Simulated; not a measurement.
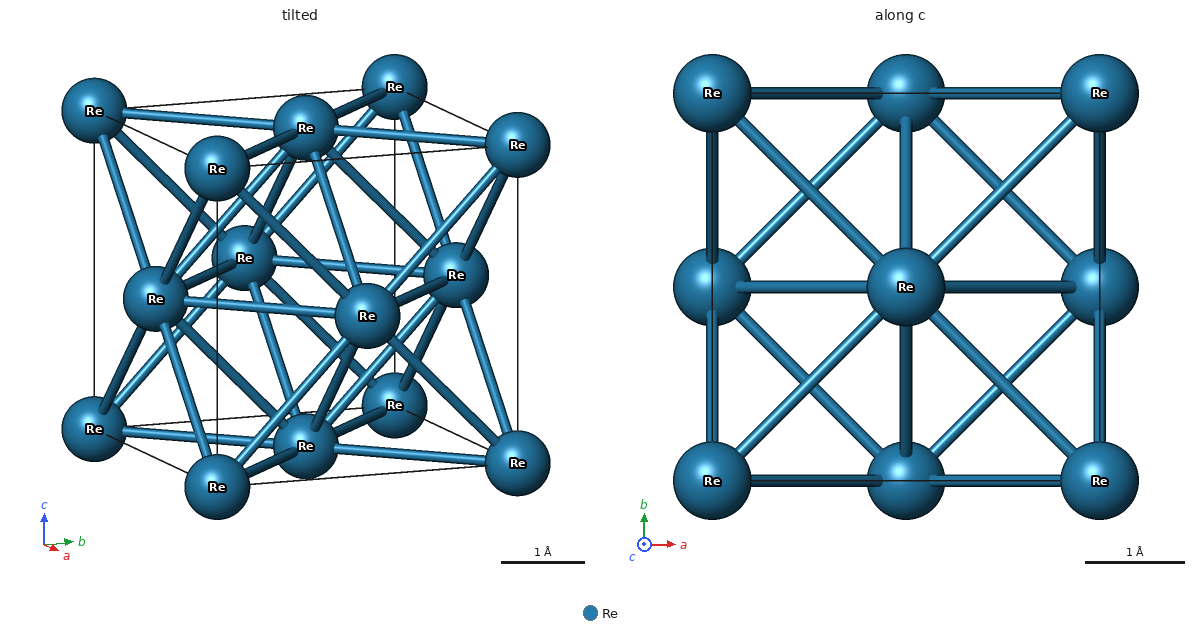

A ball-and-stick rendering, viewed slightly off an axis and along the c axis. The wireframe shows the conventional unit cell.

Cell dimensions are a = 3.950 Å, b = 3.950 Å, c = 3.950 Å, α = 90.00°, β = 90.00°, γ = 90.00°.

Counted as bonded: Re–Re up to 3.13 Å (cut-off distances).

### What is the cell content?

4 (rhenium), counting shared atoms by their share.

### Identify the Bravais lattice.

Face-centred cubic.

### Which prototype does it follow?

Face-centred cubic (Cu type).

### What kind of network do the bonds form?

The bonds build a three-dimensional framework.

Starting structure: a structure as deposited in the Crystallography Open Database. Earlier steps of the study, as a rule a relaxation of our own, may have changed the cell and positions, so they can lie some per cent off the listed ones. It was run through an electronic-structure code as a DFT input.

At this level of theory the run's own cell isn't at rest (stretched, at -15 GPa), so its distances can differ from those at equilibrium, the more so the softer the solid.

Run time: a run of the r2SCAN single point behind this needed 12 s on one thread of Arm Neoverse V1, with a peak memory of 0.4 GiB. The command was `dft run input.yaml --threads 1 --pin off --max-ram 2560MiB --backend cpu --events-out ev --progress --plain --runs-dir out`. The host was shared with other jobs. The program was a development build.
